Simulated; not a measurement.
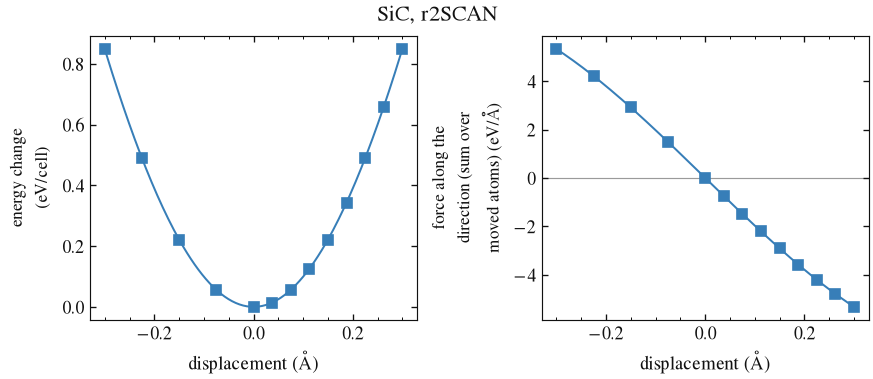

Energy change and force along the direction (sum over moved atoms) against displacement for SiC, space group F-43m (No. 216).

The points at displacement −0.225, −0.075, 0.15 and 0.3 follow from computed ones by symmetry.

The energy rises on both sides of the starting structure, which is therefore a minimum along this path. The energy change is 0.8489 eV/cell at displacement −0.3000 Å and 0.8489 eV/cell at 0.3000 Å; the lowest computed point is at displacement 0.0000 Å (0.0000 eV/cell). The force along the direction (sum over moved atoms) falls from 5.3 eV/Å at displacement −0.3000 Å to −5.3 eV/Å at 0.3000 Å, and changes sign near 0.000 Å. The harmonic force constant k (E = k x²/2 near the start) is 20 eV/Å².

Computed with an electronic-structure code: all atoms of one element of a crystal moved along a line, all else fixed, by plane-wave density functional theory with PAW datasets, free energies less that of the undisturbed cell; scalar-relativistic. Level: r2SCAN, no spin polarisation.

wave cutoff 500 eV; k mesh 12×12×12; occupations Gaussian; smearing width 0.05 eV; k shift (0, 0, 0) (mesh steps); start as given; moved element C; direction (0, 0, 1) (Cartesian unit vector).

The given structure:
```
CELL_PARAMETERS angstrom
0.00000 2.17400 2.17400
2.17400 0.00000 2.17400
2.17400 2.17400 0.00000
ATOMIC_POSITIONS crystal
Si 0.00000 0.00000 0.00000
C 0.75000 0.75000 0.75000
```

Caveats: reference crystal is not relaxed.

Run times: 9 of the runs behind this (r2SCAN single point; inputs of 2 atoms) took 1.6 to 27 s of wall time each (median 20 s), on one thread of Intel Xeon 6975P-C (Granite Rapids) or Intel Xeon at 2.5 GHz (Skylake/Cascade Lake). Launch command: `dft run input.yaml --threads 1 --pin off --max-ram 2560MiB --backend cpu --events-out ev --progress --plain --runs-dir out`. The hosts were shared, so the times are rough. The program was a development build.
